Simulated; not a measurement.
# Geometry relaxation, with input and output: In$_{8}$H$_{3}$CN$_{8}$F (part 1 of 4)

In$_{8}$H$_{3}$CN$_{8}$F (slab, 21 atoms in the cell), computed with DFT PBE+D3(BJ), scalar-relativistic, plane waves, PAW, no spin polarisation.

The structure derives from a Materials Project entry. The input holds or restrains some coordinates. Forces given for the steps count only the free coordinates. It belongs to a series of runs on one base structure; here: 1 CH3F a cell, tilted, over a bridge In-In site.

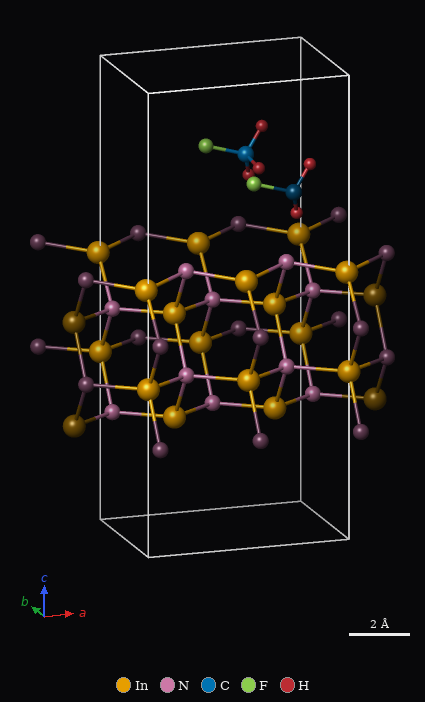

**Figure 1.** The input geometry (ball-and-stick view of the cell of the calculation, with the vacuum cut short, seen slightly off an axis; neighbours outside the cell are drawn fainter). An atom can appear more than once, as a periodic image.

Key numbers:

| quantity | value |
| --- | --- |
| outcome | converged under the restraints of the input |
| electrons treated | 158 |
| free energy | −48956.8252 eV |
| work function, top face | 3.90 eV |
| work function, bottom face | 4.64 eV |
| Fermi energy | −0.116 eV |
| gap on the k-point mesh | 0.42 eV |
| final volume | 891.00 Å³ |
| work function (upper face) | 3.90 eV |
| largest force (length of the vector) at the end, held atoms and coordinates included | 1.787 eV/Å |
| hardware | 4 threads of Arm Neoverse V1, 24 GiB of memory available, shared host |
| wall time | 9 min (CPU time 35 min) |
| peak memory | 2.2 GiB |

Warnings of the run: the exchange-correlation potential is rough where the density is thin.

Input:
```yaml
crystal:
  lattice:
    - [7.0902748289, 0.0, 0.0]
    - [0.0, 5.013581412, 0.0]
    - [0.0, 0.0, 25.0649061217]
  atoms:
    - { symbol: In, position: [0.25, 0.5, 0.319171353] }
    - { symbol: In, position: [0.75, 0.5, 0.319171353] }
    - { symbol: "N", position: [0.5, 0.75, 0.319171353] }
    - { symbol: "N", position: [0.0, 0.75, 0.319171353] }
    - { symbol: In, position: [0.5, 0.0, 0.389890497] }
    - { symbol: In, position: [0.0, 0.0, 0.389890497] }
    - { symbol: "N", position: [0.75, 0.25, 0.389890497] }
    - { symbol: "N", position: [0.25, 0.25, 0.389890497] }
    - { symbol: In, position: [0.75, 0.5046396975, 0.4627987163] }
    - { symbol: In, position: [0.25, 0.5046396975, 0.4627987163] }
    - { symbol: "N", position: [0.0, 0.7493104233, 0.4626434381] }
    - { symbol: "N", position: [0.5, 0.7493104233, 0.4626434381] }
    - { symbol: In, position: [0.0, 0.0453539912, 0.5250604838] }
    - { symbol: In, position: [0.5, 0.0453539912, 0.5250604838] }
    - { symbol: "N", position: [0.25, 0.2571655059, 0.5343598185] }
    - { symbol: "N", position: [0.75, 0.2571655059, 0.5343598185] }
    - { symbol: C, position: [0.7081655712, -0.0703803437, 0.6495726976] }
    - { symbol: F, position: [0.5233650289, -0.0119889423, 0.6625589821] }
    - { symbol: H, position: [0.7215146941, -0.2867264852, 0.6410827396] }
    - { symbol: H, position: [0.75, 0.0453539912, 0.6137536925] }
    - { symbol: H, position: [0.8013931939, -0.0166821266, 0.683460716] }
basis:
  ecutwfc: 420
kpoints:
  mp_grid: { grid: [3, 4, 1] }
hamiltonian:
  xc: pbe
  dispersion: d3bj
scf:
  occupations: { method: gaussian, width: 0.1 }
output:
  forces: true
  eigenvalues: true
  write_density: true
  write_potential: true
  elf: true
  volumetric_format: npy
relax:
  adjacent_minimum: "off"
  f_tol: 0.04
  max_steps: 100
  constraints: [{ sites: [0, 1, 2, 3, 4, 5, 6, 7] }]
efield:
  axis: 3
  dipole_correction: true
  ramp_width: 0.04
```

Launched with:
```bash
dft run input.yaml --threads 4 --pin off --max-ram 10240MiB --backend cpu --events-out ev --progress --plain --runs-dir out
```

Output:
```
Engine: dft, aarch64-unknown-linux-gnu
Pseudopotentials: kind: paw
Pseudopotential: In, paw, valence charge 13, recommended cutoff 420 eV (normal), In.paw
Pseudopotential: N, paw, valence charge 5, recommended cutoff 420 eV (normal), N.paw
Pseudopotential: C, paw, valence charge 4, recommended cutoff 420 eV (normal), C.paw
Pseudopotential: F, paw, valence charge 7, recommended cutoff 420 eV (normal), F.paw
Pseudopotential: H, paw, valence charge 1, recommended cutoff 420 eV (normal), H.paw
Functional definition: PBE
  parameter kappa = 0.804
  parameter beta = 0.06672455060314922
  exchange = pbe_x(kappa = kappa, mu = beta*pi^2/3)
  correlation = pbe_c(beta = beta)
Crystal: 21 atoms, lattice volume = 890.999 Å³
Basis set: ecut = 420 eV, 17477 PW (Γ), exchange–correlation on 96×72×360 points (8 copies of the dense FFT grid, shifted against one another)
Bands: 100, of which v1, the nominal top of the filled ones, is band 79 counted from 1 (78 counted from 0)
Symmetry: 1 space group operations
Space group: P1 (ITA 1), of the structure as read, at distance tolerance 9.6e-5 Å
k-points: 7 of 12 (time reversal used)
Non-local potential: In, projectors of the file, l = 0: 2, l = 1: 2, l = 2: 2, l = 3: 2
Non-local potential: N, projectors of the file, l = 0: 2, l = 1: 2, l = 2: 1
Non-local potential: C, projectors of the file, l = 0: 2, l = 1: 2, l = 2: 1
Non-local potential: F, projectors of the file, l = 0: 2, l = 1: 2, l = 2: 1
Non-local potential: H, projectors of the file, l = 0: 2, l = 1: 1
PAW form: soft (Blöchl's): semilocal exchange-correlation on the pseudo side does not see the compensation charge
PAW one-centre angular grid: In, 590 points (default); XC on 64 Gauss nodes
PAW one-centre angular grid: N, 110 points (default); XC on 64 Gauss nodes
PAW one-centre angular grid: C, 110 points (default); XC on 64 Gauss nodes
PAW one-centre angular grid: F, 110 points (default); XC on 64 Gauss nodes
PAW one-centre angular grid: H, 110 points (default); XC on 64 Gauss nodes
Initial density: superposition of atomic densities (neutral atoms: chi_scale 0, normalization atom), corrected by the library's trained network
Initial wavefunctions: pseudopotential atomic-orbital guess
Functional: x = pbe(κ = 0.804, μ = 0.2195149727645171), c = pbe(β = 0.06672455060314922)
SCF iter   1: F=—  HF=-48956.474392 eV  |F-HF|=—  |Δ(HF+E_count)|=         —  Δρ=2.94e-3  dr2=9.33e-2  ethr=1.77e-3  p=-0.092 e·Å  D=-1.86e-2 V/Å  ΔV_dip=0.47 eV  dr2_dipole=1.90e-5  V_vac-E_F(+/−)=5.21/4.75 eV  ⟨swp⟩=6.3  Hψ=3055  notcnv=0  defer=30
efield: sawtooth ramp at fractional position 0.9813 (placed from the atoms, in the widest stretch of the axis that holds none; the zero of the levels goes with the place), width 0.0400; the density the first Hamiltonian is built on has a dipole p = -0.092 e·Å; the dipole correction subtracts the counter field D = -1.86e-2 V/Å, which shifts the + side's vacuum level by +0.47 eV against the − side's; the planar-averaged density in the ramp window peaks in size at 1.1e-5 e/Å³
preconditioner: auto → Resta (q_TF=auto, 2.045 Å⁻¹)  ε∞=2.2  [insulator: Δε(μ)=0.438 eV  Ē_g=13.966 eV  σ=0.100 eV  W_gap=1.00  n_scr=134 (ndim 8)  ℏωp=15.5 eV  f_vac=0.616  D(μ)=0.02/eV (n_scr^D=0)  ε∞_Penn≈2.2  vacuum switching on, ρ_ref=1.4e-2 e/Å³]
SCF iter   2: F=—  HF=-48956.464400 eV  |F-HF|=—  |Δ(HF+E_count)|=   9.99e-3  Δρ=1.83e-3  dr2=3.17e-2  ethr=5.91e-5  p=-0.094 e·Å  D=-1.90e-2 V/Å  ΔV_dip=0.48 eV  dr2_dipole=2.65e-3  V_vac-E_F(+/−)=5.19/4.72 eV  ⟨swp⟩=2.0  Hψ=1356  notcnv=0  defer=74
SCF iter   3: F=—  HF=-48956.465685 eV  |F-HF|=—  |Δ(HF+E_count)|=   1.29e-3  Δρ=1.18e-3  dr2=3.71e-2  ethr=2.01e-5  p=-0.124 e·Å  D=-2.52e-2 V/Å  ΔV_dip=0.63 eV  dr2_dipole=7.56e-3  V_vac-E_F(+/−)=5.25/4.62 eV  ⟨swp⟩=2.0  Hψ=1143  notcnv=0  defer=74
SCF iter   4: F=—  HF=-48956.463345 eV  |F-HF|=—  |Δ(HF+E_count)|=   2.34e-3  Δρ=5.73e-4  dr2=7.39e-3  ethr=2.01e-5  p=-0.094 e·Å  D=-1.91e-2 V/Å  ΔV_dip=0.48 eV  dr2_dipole=1.58e-3  V_vac-E_F(+/−)=5.14/4.67 eV  ⟨swp⟩=2.0  Hψ=786  notcnv=0  defer=84
SCF iter   5: F=—  HF=-48956.463174 eV  |F-HF|=—  |Δ(HF+E_count)|=   1.71e-4  Δρ=2.66e-4  dr2=8.94e-4  ethr=4.68e-6  p=-0.103 e·Å  D=-2.10e-2 V/Å  ΔV_dip=0.53 eV  dr2_dipole=2.91e-6  V_vac-E_F(+/−)=5.17/4.64 eV  ⟨swp⟩=1.0  Hψ=805  notcnv=0  defer=85
SCF iter   6: F=—  HF=-48956.463192 eV  |F-HF|=—  |Δ(HF+E_count)|=   1.75e-5  Δρ=9.73e-5  dr2=9.63e-5  ethr=5.66e-7  p=-0.104 e·Å  D=-2.11e-2 V/Å  ΔV_dip=0.53 eV  dr2_dipole=5.97e-7  V_vac-E_F(+/−)=5.16/4.64 eV  ⟨swp⟩=2.0  Hψ=797  notcnv=0  defer=85
SCF iter   7: F=-48956.463211 eV  HF=-48956.463208 eV  |F-HF|=3.18e-6  |Δ(HF+E_count)|=   1.64e-5  Δρ=4.29e-5  dr2=1.48e-5  ethr=2.53e-8  p=-0.103 e·Å  D=-2.10e-2 V/Å  ΔV_dip=0.53 eV  dr2_dipole=3.93e-8  V_vac-E_F(+/−)=5.16/4.63 eV  ⟨swp⟩=24.6  Hψ=8063  notcnv=0
SCF 1 converged in 7 iterations: F = -48956.463211 eV  dr2 = 1.48e-5
  greatest PAW one-centre occupation: 0.984 electrons in one spin orbital (limit 2), on the In atom at site 4 (counted from 0), in its partial waves of l = 2
relax step   1: F+E_penalty+E_count = -48956.46321127 eV  Δ(F+E_penalty+E_count) = +0.000e0 eV  max|allowed force component| = 9.437e-1 eV/Å  Δτ_max = 0.0000 Å  (7 SCF iters, dr2 threshold 4.00e-5 eV, accepted)
Initial density: handed on by an earlier stage of this run
Initial wavefunctions: those handed on with the density
iter 1 solved again at ethr=1.38e-4 eV; its pass at ethr=3.10e-3 eV (dr2=2.18e-1 eV) is discarded
SCF iter   1: F=—  HF=-48956.550437 eV  |F-HF|=—  |Δ(HF+E_count)|=         —  Δρ=7.93e-3  dr2=2.24e-1  ethr=1.38e-4  p=-0.103 e·Å  D=-2.10e-2 V/Å  ΔV_dip=0.53 eV  dr2_dipole=1.72e-5  V_vac-E_F(+/−)=5.16/4.64 eV  ⟨swp⟩=2.0  Hψ=2559  notcnv=0  defer=98
efield: sawtooth ramp at fractional position 0.9813 (handed on by an earlier solve), width 0.0400; the density the first Hamiltonian is built on has a dipole p = -0.103 e·Å; the dipole correction subtracts the counter field D = -2.10e-2 V/Å, which shifts the + side's vacuum level by +0.53 eV against the − side's; the planar-averaged density in the ramp window peaks in size at 3.7e-7 e/Å³
preconditioner: auto → Resta (q_TF=auto, 2.045 Å⁻¹)  ε∞=2.2  [insulator: Δε(μ)=0.425 eV  Ē_g=14.160 eV  σ=0.100 eV  W_gap=1.00  n_scr=134 (ndim 8)  ℏωp=15.6 eV  f_vac=0.616  D(μ)=0.03/eV (n_scr^D=0)  ε∞_Penn≈2.2  vacuum switching on, ρ_ref=1.5e-2 e/Å³]
SCF iter   2: F=—  HF=-48956.520467 eV  |F-HF|=—  |Δ(HF+E_count)|=   3.00e-2  Δρ=3.87e-3  dr2=4.95e-2  ethr=1.38e-4  p=-0.101 e·Å  D=-2.04e-2 V/Å  ΔV_dip=0.51 eV  dr2_dipole=6.25e-5  V_vac-E_F(+/−)=5.14/4.63 eV  ⟨swp⟩=2.0  Hψ=770  notcnv=0  defer=98
SCF iter   3: F=—  HF=-48956.524059 eV  |F-HF|=—  |Δ(HF+E_count)|=   3.59e-3  Δρ=1.83e-3  dr2=5.19e-2  ethr=3.13e-5  p=-0.080 e·Å  D=-1.62e-2 V/Å  ΔV_dip=0.41 eV  dr2_dipole=2.88e-3  V_vac-E_F(+/−)=5.07/4.67 eV  ⟨swp⟩=2.0  Hψ=1024  notcnv=0  defer=99
SCF iter   4: F=—  HF=-48956.518999 eV  |F-HF|=—  |Δ(HF+E_count)|=   5.06e-3  Δρ=7.72e-4  dr2=1.84e-2  ethr=3.13e-5  p=-0.102 e·Å  D=-2.07e-2 V/Å  ΔV_dip=0.52 eV  dr2_dipole=4.81e-3  V_vac-E_F(+/−)=5.13/4.61 eV  ⟨swp⟩=2.0  Hψ=879  notcnv=0  defer=99
SCF iter   5: F=—  HF=-48956.517074 eV  |F-HF|=—  |Δ(HF+E_count)|=   1.93e-3  Δρ=3.05e-4  dr2=1.17e-3  ethr=1.17e-5  p=-0.081 e·Å  D=-1.65e-2 V/Å  ΔV_dip=0.41 eV  dr2_dipole=1.69e-6  V_vac-E_F(+/−)=5.05/4.64 eV  ⟨swp⟩=1.0  Hψ=805  notcnv=0  defer=99
SCF iter   6: F=—  HF=-48956.516956 eV  |F-HF|=—  |Δ(HF+E_count)|=   1.17e-4  Δρ=1.13e-4  dr2=1.51e-4  ethr=7.39e-7  p=-0.081 e·Å  D=-1.64e-2 V/Å  ΔV_dip=0.41 eV  dr2_dipole=6.55e-6  V_vac-E_F(+/−)=5.05/4.63 eV  ⟨swp⟩=2.0  Hψ=783  notcnv=0  defer=99
SCF iter   7: F=-48956.516944 eV  HF=-48956.516944 eV  |F-HF|=3.15e-7  |Δ(HF+E_count)|=   1.22e-5  Δρ=3.51e-5  dr2=1.05e-5  ethr=3.52e-8  p=-0.080 e·Å  D=-1.62e-2 V/Å  ΔV_dip=0.41 eV  dr2_dipole=4.00e-8  V_vac-E_F(+/−)=5.04/4.63 eV  ⟨swp⟩=22.1  Hψ=7419  notcnv=0
SCF 2 converged in 7 iterations: F = -48956.516944 eV  dr2 = 1.05e-5
relax step   2: F+E_penalty+E_count = -48956.51694394 eV  Δ(F+E_penalty+E_count) = -5.373e-2 eV  max|allowed force component| = 5.603e-1 eV/Å  Δτ_max = 0.1952 Å  (7 SCF iters, dr2 threshold 5.57e-5 eV, accepted)
[... from here on the SCF iterations and repeated set-up lines of each step are left out, up to the last step ...]
SCF 3 converged in 7 iterations: F = -48956.545458 eV  dr2 = 8.27e-6
relax step   3: F+E_penalty+E_count = -48956.54545835 eV  Δ(F+E_penalty+E_count) = -2.851e-2 eV  max|allowed force component| = 5.310e-1 eV/Å  Δτ_max = 0.1964 Å  (7 SCF iters, dr2 threshold 1.96e-5 eV, accepted)
SCF 4 converged in 6 iterations: F = -48956.588385 eV  dr2 = 5.04e-5
relax step   4: F+E_penalty+E_count = -48956.58838456 eV  Δ(F+E_penalty+E_count) = -4.293e-2 eV  max|allowed force component| = 5.881e-1 eV/Å  Δτ_max = 0.1940 Å  (6 SCF iters, dr2 threshold 9.94e-5 eV, accepted)
SCF 5 converged in 6 iterations: F = -48956.630010 eV  dr2 = 3.58e-5
relax step   5: F+E_penalty+E_count = -48956.63000974 eV  Δ(F+E_penalty+E_count) = -4.163e-2 eV  max|allowed force component| = 4.849e-1 eV/Å  Δτ_max = 0.1933 Å  (6 SCF iters, dr2 threshold 1.00e-4 eV, accepted)
SCF 6 converged in 6 iterations: F = -48956.662173 eV  dr2 = 8.77e-5
relax step   6: F+E_penalty+E_count = -48956.66217269 eV  Δ(F+E_penalty+E_count) = -3.216e-2 eV  max|allowed force component| = 3.510e-1 eV/Å  Δτ_max = 0.1917 Å  (6 SCF iters, dr2 threshold 1.00e-4 eV, accepted)
SCF 7 converged in 7 iterations: F = -48956.683623 eV  dr2 = 1.39e-5
relax step   7: F+E_penalty+E_count = -48956.68362295 eV  Δ(F+E_penalty+E_count) = -2.145e-2 eV  max|allowed force component| = 2.732e-1 eV/Å  Δτ_max = 0.2000 Å  (7 SCF iters, dr2 threshold 6.45e-5 eV, accepted)
SCF 8 converged in 7 iterations: F = -48956.707574 eV  dr2 = 1.45e-5
relax step   8: F+E_penalty+E_count = -48956.70757431 eV  Δ(F+E_penalty+E_count) = -2.395e-2 eV  max|allowed force component| = 1.467e-1 eV/Å  Δτ_max = 0.1912 Å  (7 SCF iters, dr2 threshold 3.91e-5 eV, accepted)
SCF 9 converged in 8 iterations: F = -48956.727559 eV  dr2 = 3.69e-6
relax step   9: F+E_penalty+E_count = -48956.72755931 eV  Δ(F+E_penalty+E_count) = -1.998e-2 eV  max|allowed force component| = 9.430e-2 eV/Å  Δτ_max = 0.1936 Å  (8 SCF iters, dr2 threshold 6.21e-6 eV, accepted)
SCF 10 converged in 8 iterations: F = -48956.745557 eV  dr2 = 1.30e-6
relax step  10: F+E_penalty+E_count = -48956.74555731 eV  Δ(F+E_penalty+E_count) = -1.800e-2 eV  max|allowed force component| = 1.023e-1 eV/Å  Δτ_max = 0.1924 Å  (8 SCF iters, dr2 threshold 2.56e-6 eV, accepted)
SCF 11 converged in 10 iterations: F = -48956.762789 eV  dr2 = 1.32e-7
relax step  11: F+E_penalty+E_count = -48956.76278918 eV  Δ(F+E_penalty+E_count) = -1.723e-2 eV  max|allowed force component| = 1.009e-1 eV/Å  Δτ_max = 0.1948 Å  (10 SCF iters, dr2 threshold 4.33e-6 eV, accepted)
SCF 12 converged in 9 iterations: F = -48956.780358 eV  dr2 = 4.00e-7
relax step  12: F+E_penalty+E_count = -48956.78035803 eV  Δ(F+E_penalty+E_count) = -1.757e-2 eV  max|allowed force component| = 1.238e-1 eV/Å  Δτ_max = 0.1925 Å  (9 SCF iters, dr2 threshold 9.91e-6 eV, accepted)
SCF 13 converged in 7 iterations: F = -48956.797171 eV  dr2 = 3.16e-6
relax step  13: F+E_penalty+E_count = -48956.79717052 eV  Δ(F+E_penalty+E_count) = -1.681e-2 eV  max|allowed force component| = 1.167e-1 eV/Å  Δτ_max = 0.1932 Å  (7 SCF iters, dr2 threshold 1.49e-5 eV, accepted)
SCF 14 converged in 7 iterations: F = -48956.810916 eV  dr2 = 2.70e-6
relax step  14: F+E_penalty+E_count = -48956.81091569 eV  Δ(F+E_penalty+E_count) = -1.375e-2 eV  max|allowed force component| = 1.010e-1 eV/Å  Δτ_max = 0.1930 Å  (7 SCF iters, dr2 threshold 1.21e-5 eV, accepted)
SCF 15 converged in 7 iterations: F = -48956.818386 eV  dr2 = 4.14e-6
relax step  15: F+E_penalty+E_count = -48956.81838602 eV  Δ(F+E_penalty+E_count) = -7.470e-3 eV  max|allowed force component| = 1.414e-1 eV/Å  Δτ_max = 0.1931 Å  (7 SCF iters, dr2 threshold 7.63e-6 eV, accepted)
SCF 16 converged in 7 iterations: F = -48956.821566 eV  dr2 = 1.90e-6
relax step  16: F+E_penalty+E_count = -48956.82156559 eV  Δ(F+E_penalty+E_count) = -3.180e-3 eV  max|allowed force component| = 9.159e-2 eV/Å  Δτ_max = 0.1243 Å  (7 SCF iters, dr2 threshold 1.50e-5 eV, accepted)
SCF 17 converged in 7 iterations: F = -48956.823350 eV  dr2 = 2.05e-6
relax step  17: F+E_penalty+E_count = -48956.82335015 eV  Δ(F+E_penalty+E_count) = -1.785e-3 eV  max|allowed force component| = 5.638e-2 eV/Å  Δτ_max = 0.1010 Å  (7 SCF iters, dr2 threshold 3.52e-6 eV, accepted)
SCF 18 converged in 10 iterations: F = -48956.824376 eV  dr2 = 1.45e-8
relax step  18: F+E_penalty+E_count = -48956.82437565 eV  Δ(F+E_penalty+E_count) = -1.025e-3 eV  max|allowed force component| = 2.273e-2 eV/Å  Δτ_max = 0.0746 Å  (10 SCF iters, accepted)
SCF 19 converged in 10 iterations: F = -48956.825010 eV  dr2 = 2.48e-8
relax step  19: F+E_penalty+E_count = -48956.82500960 eV  Δ(F+E_penalty+E_count) = -6.339e-4 eV  max|allowed force component| = 3.057e-2 eV/Å  Δτ_max = 0.1203 Å  (10 SCF iters, accepted)
```
